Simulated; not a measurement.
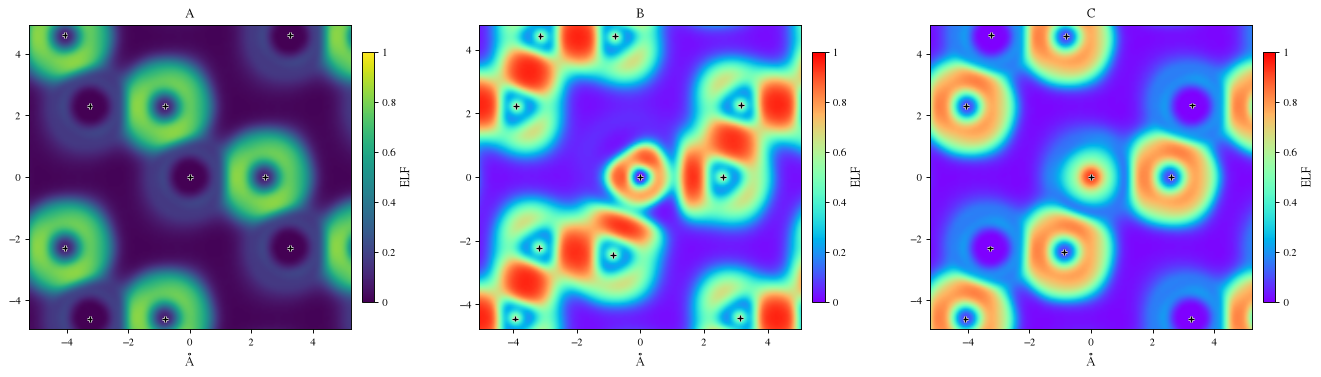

The electron localisation function of 3 systems, each on a plane through atoms (crosses mark nuclei in the plane).

Computed with DFT PBEsol, scalar-relativistic, plane waves, PAW.

System 1: ZnSe, the (010) plane of the calculation cell. Space group F-43m; a structure from a database of computed crystals, not necessarily the ambient phase.

```yaml
crystal:
  lattice:
    - [5.63325, -5.63325, 5.63325]
    - [-5.63325, 5.63325, 5.63325]
    - [-5.63325, -5.63325, -5.63325]
  atoms:
    - { symbol: Zn, position: [0.25000, 0.75000, 0.00000] }
    - { symbol: Zn, position: [0.50000, 0.75000, 0.75000] }
    - { symbol: Zn, position: [0.75000, 0.75000, 0.50000] }
    - { symbol: Zn, position: [0.00000, 0.00000, 0.00000] }
    - { symbol: Zn, position: [0.25000, 0.00000, 0.75000] }
    - { symbol: Zn, position: [0.00000, 0.75000, 0.25000] }
    - { symbol: Zn, position: [0.75000, 0.25000, 0.00000] }
    - { symbol: Zn, position: [0.50000, 0.00000, 0.50000] }
    - { symbol: Zn, position: [0.75000, 0.00000, 0.25000] }
    - { symbol: Zn, position: [0.00000, 0.25000, 0.75000] }
    - { symbol: Zn, position: [0.50000, 0.50000, 0.00000] }
    - { symbol: Zn, position: [0.25000, 0.25000, 0.50000] }
    - { symbol: Zn, position: [0.75000, 0.50000, 0.75000] }
    - { symbol: Zn, position: [0.50000, 0.25000, 0.25000] }
    - { symbol: Zn, position: [0.00000, 0.50000, 0.50000] }
    - { symbol: Zn, position: [0.25000, 0.50000, 0.25000] }
    - { symbol: Se, position: [0.25000, 0.00000, 0.00000] }
    - { symbol: Se, position: [0.50000, 0.00000, 0.75000] }
    - { symbol: Se, position: [0.75000, 0.00000, 0.50000] }
    - { symbol: Se, position: [0.00000, 0.25000, 0.00000] }
    - { symbol: Se, position: [0.25000, 0.25000, 0.75000] }
    - { symbol: Se, position: [0.00000, 0.00000, 0.25000] }
    - { symbol: Se, position: [0.75000, 0.50000, 0.00000] }
    - { symbol: Se, position: [0.50000, 0.25000, 0.50000] }
    - { symbol: Se, position: [0.75000, 0.25000, 0.25000] }
    - { symbol: Se, position: [0.00000, 0.50000, 0.75000] }
    - { symbol: Se, position: [0.50000, 0.75000, 0.00000] }
    - { symbol: Se, position: [0.25000, 0.50000, 0.50000] }
    - { symbol: Se, position: [0.75000, 0.75000, 0.75000] }
    - { symbol: Se, position: [0.50000, 0.50000, 0.25000] }
    - { symbol: Se, position: [0.00000, 0.75000, 0.50000] }
    - { symbol: Se, position: [0.25000, 0.75000, 0.25000] }
```

System 2: ZrSi$_{31}$ (cell with a defect), the (101̄) plane of the calculation cell. 

System 3: Zn$_{15}$CdSe$_{16}$ (cell with a defect), the (11̄0) plane of the calculation cell. 

```yaml
crystal:
  lattice:
    - [5.63325, -5.63325, 5.63325]
    - [-5.63325, 5.63325, 5.63325]
    - [-5.63325, -5.63325, -5.63325]
  atoms:
    - { symbol: Cd, position: [0.25000, 0.75000, 0.00000] }
    - { symbol: Zn, position: [0.50238, 0.75000, 0.74761] }
    - { symbol: Zn, position: [0.75000, 0.75000, 0.50000] }
    - { symbol: Zn, position: [0.99761, 0.00238, 0.00000] }
    - { symbol: Zn, position: [0.25000, 0.00238, 0.74761] }
    - { symbol: Zn, position: [0.99761, 0.75000, 0.25238] }
    - { symbol: Zn, position: [0.75000, 0.25000, 0.00000] }
    - { symbol: Zn, position: [0.50239, 0.00239, 0.50477] }
    - { symbol: Zn, position: [0.75477, 0.00239, 0.25239] }
    - { symbol: Zn, position: [0.99762, 0.24523, 0.74762] }
    - { symbol: Zn, position: [0.50238, 0.49761, 0.00000] }
    - { symbol: Zn, position: [0.25000, 0.25000, 0.50000] }
    - { symbol: Zn, position: [0.74523, 0.49762, 0.74762] }
    - { symbol: Zn, position: [0.50239, 0.25477, 0.25239] }
    - { symbol: Zn, position: [0.99762, 0.49762, 0.49523] }
    - { symbol: Zn, position: [0.25000, 0.49761, 0.25238] }
    - { symbol: Se, position: [0.25000, 0.01520, 0.00000] }
    - { symbol: Se, position: [0.50055, 0.00055, 0.75228] }
    - { symbol: Se, position: [0.74827, 0.99772, 0.49827] }
    - { symbol: Se, position: [0.99945, 0.25173, 0.00000] }
    - { symbol: Se, position: [0.25000, 0.25173, 0.74945] }
    - { symbol: Se, position: [0.00228, 0.00055, 0.25055] }
    - { symbol: Se, position: [0.75173, 0.49945, 0.00000] }
    - { symbol: Se, position: [0.49772, 0.24827, 0.49827] }
    - { symbol: Se, position: [0.74827, 0.24827, 0.24772] }
    - { symbol: Se, position: [0.98480, 0.48480, 0.73480] }
    - { symbol: Se, position: [0.51520, 0.75000, 0.00000] }
    - { symbol: Se, position: [0.25000, 0.49945, 0.50173] }
    - { symbol: Se, position: [0.75173, 0.75000, 0.74945] }
    - { symbol: Se, position: [0.50055, 0.50228, 0.25055] }
    - { symbol: Se, position: [0.99945, 0.75000, 0.50173] }
    - { symbol: Se, position: [0.25000, 0.75000, 0.26520] }
```

Match each panel to its system.

Answer. Panel A is system 1, ZnSe: the plane holds Zn and Se. Zn–Se (2.44 Å): the ELF is about 0.60 at the midpoint. Panel B is system 2, ZrSi$_{31}$: the plane holds Zr and Si. Si–Si (2.33 Å): the ELF peaks at about 0.95 between the atoms, as expected for a shared electron pair. Panel C is system 3, Zn$_{15}$CdSe$_{16}$: the plane holds Cd, Zn and Se. Zn–Se (2.42 Å): the ELF is about 0.60 at the midpoint.

Wall-clock times with 32 atoms in the input: PBEsol single point, 15 s; PBEsol relaxation (2 runs), 15 to 59 s each. They ran on 8 threads of Arm Neoverse V1. Launch command: `dft run input.yaml --threads 8 --pin off --max-ram 16384MiB --backend cpu --events-out ev --progress --plain --runs-dir out`. The times give a sense of scale, and aren't a controlled comparison. The hosts were shared with other jobs. The program was a development build.
